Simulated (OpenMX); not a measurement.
## A series of single points on W

System: W (Im-3m, 1 atom in the cell).
Method: Kohn-Sham DFT of a periodic cell, LDA, OpenMX 2013 LDA set, no spin polarisation (OpenMX 3.8.5).

The 7 runs differ only in the geometry, by an even scaling of the cell at fixed fractional positions. The structure derives from an entry of the Crystallography Open Database.

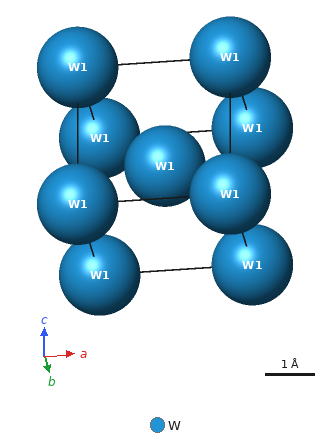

Figure 1. The structure of run 4 (spheres-only view of the cell 2 times as large as that of the calculation, set on its symmetry axes, seen at an oblique angle; atoms are numbered from 1 in the order of the input). An atom can appear more than once, as a periodic image.

## Input of run 4
```
System.CurrrentDirectory             ./
System.Name                          W
DATA.PATH                            ./DFT_DATA13
level.of.stdout                      1
level.of.fileout                     0
Species.Number                       1
<Definition.of.Atomic.Species
  W   W7.0-s3p2d2f1          W_CA13
Definition.of.Atomic.Species>

Atoms.Number                         1
Atoms.SpeciesAndCoordinates.Unit     FRAC
<Atoms.SpeciesAndCoordinates
    1  W     0.0000000000    0.0000000000    0.0000000000   6.000  6.000
Atoms.SpeciesAndCoordinates>

Atoms.UnitVectors.Unit               Ang
<Atoms.UnitVectors
    -1.5823450000    1.5823450000    1.5823450000
     1.5823450000   -1.5823450000    1.5823450000
     1.5823450000    1.5823450000   -1.5823450000
Atoms.UnitVectors>

scf.XcType                           LDA
scf.SpinPolarization                 off
scf.ElectronicTemperature            580.226
scf.energycutoff                     400.0
scf.maxIter                          100
scf.EigenvalueSolver                 band
scf.Kgrid                            13 13 13
scf.Mixing.Type                      rmm-diisk
scf.Init.Mixing.Weight               0.05
scf.Min.Mixing.Weight                0.001
scf.Max.Mixing.Weight                0.3
scf.Mixing.History                   25
scf.Mixing.StartPulay                8
scf.criterion                        1.0e-8
scf.stress.tensor                    on
MD.Type                              nomd
Band.dispersion                      on
Band.Nkpath                          6
<Band.kpath
   13   0.000000  0.000000  0.000000    0.500000 -0.500000  0.500000  G H
    9   0.500000 -0.500000  0.500000    0.000000  0.000000  0.500000  H N
    9   0.000000  0.000000  0.500000    0.000000  0.000000  0.000000  N G
   11   0.000000  0.000000  0.000000    0.250000  0.250000  0.250000  G P
   11   0.250000  0.250000  0.250000    0.500000 -0.500000  0.500000  P H
    6   0.250000  0.250000  0.250000    0.000000  0.000000  0.500000  P N
Band.kpath>
```

Command:
```bash
openmx W.dat -nt 1 > W.std
```

Run 5 has the same physical settings and fractional positions; its lattice vectors (Å) are:
```
  -1.592824    1.592824    1.592824
   1.592824   -1.592824    1.592824
   1.592824    1.592824   -1.592824
```

## Results, with one run withheld

```tsv
run	volume per atom (Å³)	free energy per atom, from the lowest run given (meV)
1	14.897	15.90
2	15.214	0.68
3	15.531	0.00
4	15.848	12.63
5	16.165	?
6	16.482	72.43
7	16.798	117.17
```

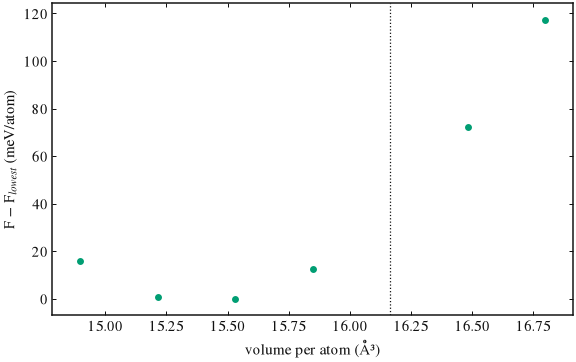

Figure 2. Free energy per atom of the runs given; the dotted line marks run 5.

Estimate the energy of run 5 from the others.

A cubic polynomial in V^(−2/3) (the Birch–Murnaghan form), fitted to the 6 runs given, misses them by at most 0.04 meV per atom. With x = V^(−2/3) − 0.15901 Å⁻², it reads F = 8.4412 − 7437.4 x + 1.4022e+06 x² + 2.9213e+05 x³ (meV per atom). At run 5 it gives 37.15 meV per atom, and the run itself gives 37.21. The fit has its minimum at 15.385 Å³ per atom, where V d²F/dV² gives 340 GPa: the bulk modulus at this level, since symmetry fixes the shape and the positions.

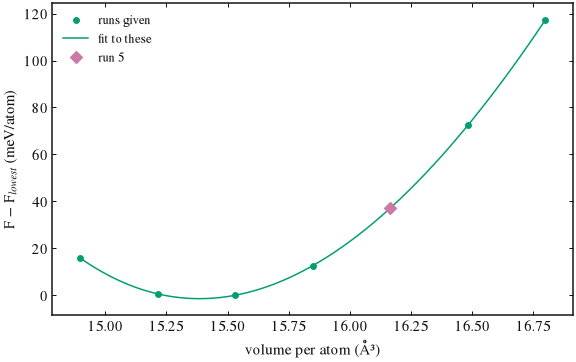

Figure 3. The fit and the withheld run.

## Some lines of the output (run 5)
```
[...]
  Cell_Volume =    109.083787245935 (Bohr^3)
        Total energy (Hartree) at MD = 1
   kloop=0
   kloop=1
   kloop=1098
```

Notes: Spin–orbit coupling is left out, which matters for W. With a small basis of atomic orbitals these values can differ much from converged plane-wave results.

Wall time of the runs: LDA single point (6 runs), 3.7 to 4 min each; LDA band structure, 4.8 min. They ran on one thread of Intel Xeon Platinum 8259CL (Skylake/Cascade Lake). This isn't a like-for-like benchmark. The hosts were shared with other jobs, which can slow a run.
